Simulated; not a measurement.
Read the following structure.

```cif
data_structure
_symmetry_space_group_name_H-M 'P -6 m 2'
_symmetry_Int_Tables_number 187
_cell_length_a 2.8959
_cell_length_b 2.8959
_cell_length_c 3.8891
_cell_angle_alpha 90.000
_cell_angle_beta 90.000
_cell_angle_gamma 120.000
_cell_volume 28.25
loop_
_atom_site_label
_atom_site_type_symbol
_atom_site_symmetry_multiplicity
_atom_site_Wyckoff_symbol
_atom_site_fract_x
_atom_site_fract_y
_atom_site_fract_z
_atom_site_occupancy
W1 W 1 f 0.66667 0.33333 0.50000 1
N1 N 2 g 0.00000 0.00000 0.81876 1
```

**Work out the structure from the coordinates.**

The solid is WN2. The space group is P-6m2 (No. 187); the lattice is primitive hexagonal. In the cell are 1 W, 2 N, which makes 1 formula unit. W is linked to six W and six N (2.90 Å to W, 2.08 Å to N). The N atoms are each bonded to three W and one N (2.08 Å to W, 1.41 Å to N). The bonds build a three-dimensional framework.

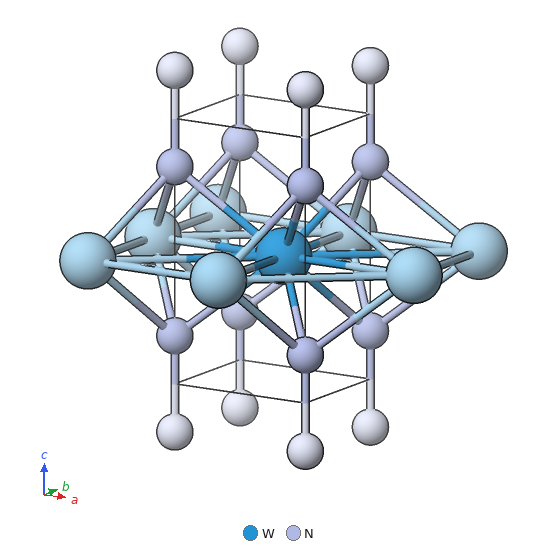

The image is a ball-and-stick drawing of a crystal, viewed slightly off an axis. One conventional unit cell is outlined, and atoms on its boundary appear in each equivalent place. Bonds that leave the box are completed with the atoms at their other ends, in fainter colours.

It goes back to a structure listed in the Materials Project. Relaxation method: unnamed code, DFT PBEsol, scalar-relativistic, plane waves, PAW.

The PBEsol cell relaxation behind this (3 atoms in its input) took 23 s (wall time) on 2 threads of Arm Neoverse V1, with a peak memory of 0.36 GiB. Command: `dft run input.yaml --threads 2 --pin off --max-ram 5120MiB --backend cpu --events-out ev --progress --plain --runs-dir out`. The host was shared with other jobs. The program was a development build.
